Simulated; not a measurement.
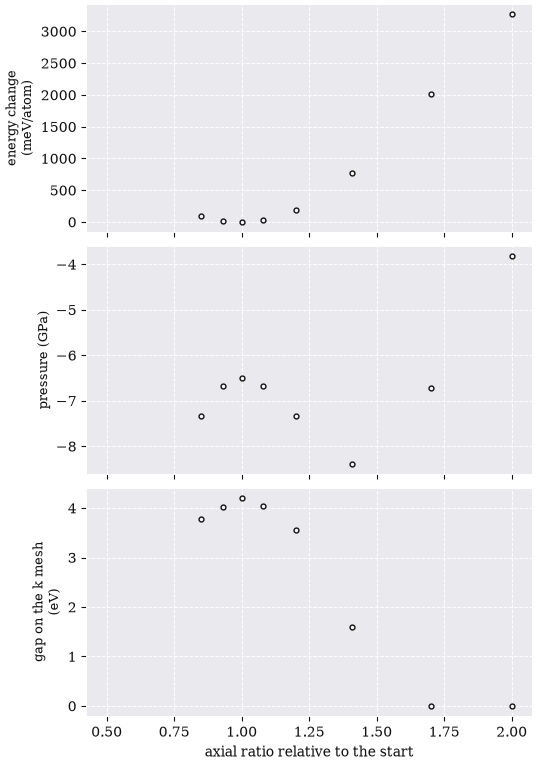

The picture above shows the energy change, pressure and gap on the k mesh against relative axial ratio for CaO, space group Fm-3m (No. 225).

Starting cell:
```
CELL_PARAMETERS angstrom
0.00000 2.44900 2.44900
2.44900 0.00000 2.44900
2.44900 2.44900 0.00000
ATOMIC_POSITIONS crystal
Ca 0.00000 0.00000 0.00000
O 0.50000 0.50000 0.50000
```

Calculation: deformation of a crystal at fixed volume, lengths along the axis scaled against those across it, fractional coordinates fixed, by plane-wave density functional theory with PAW datasets, free energies less that of the undisturbed cell, pressure positive in compression; scalar-relativistic. Level: r2SCAN, no spin polarisation.

- wave cutoff: 500 eV
- k mesh: 10×10×10
- occupations: Gaussian
- smearing width: 0.05 eV
- k shift: (0, 0, 0) (mesh steps)
- start: as given
- path: trigonal
- axis direction: (0.5774, 0.5774, 0.5774) (Cartesian unit vector)

The points at relative axial ratio 0.50, 0.60 and 0.71 are left out of the plot. What values does the calculation give there?

```csv
axial ratio relative to the start,energy change (meV/atom),pressure (GPa),gap on the k mesh (eV)
0.50,592,-15.0,3.256
0.60,520,-13.2,3.655
0.71,335,-10.0,3.568
```

Keep in mind: gap closes along the scan on a mesh chosen for the insulator; no spin polarisation, a magnetic state may lie lower; reference crystal is not relaxed.

Time and hardware: 11 of the runs behind this (r2SCAN single point; inputs of 2 atoms) needed 3.2 to 9.3 s of wall time each (median 6.4 s), on one thread of Arm Neoverse V1. Launch command: `dft run input.yaml --threads 1 --pin off --max-ram 2560MiB --backend cpu --events-out ev --progress --plain --runs-dir out`. The hosts were shared with other jobs. The program was a development build.
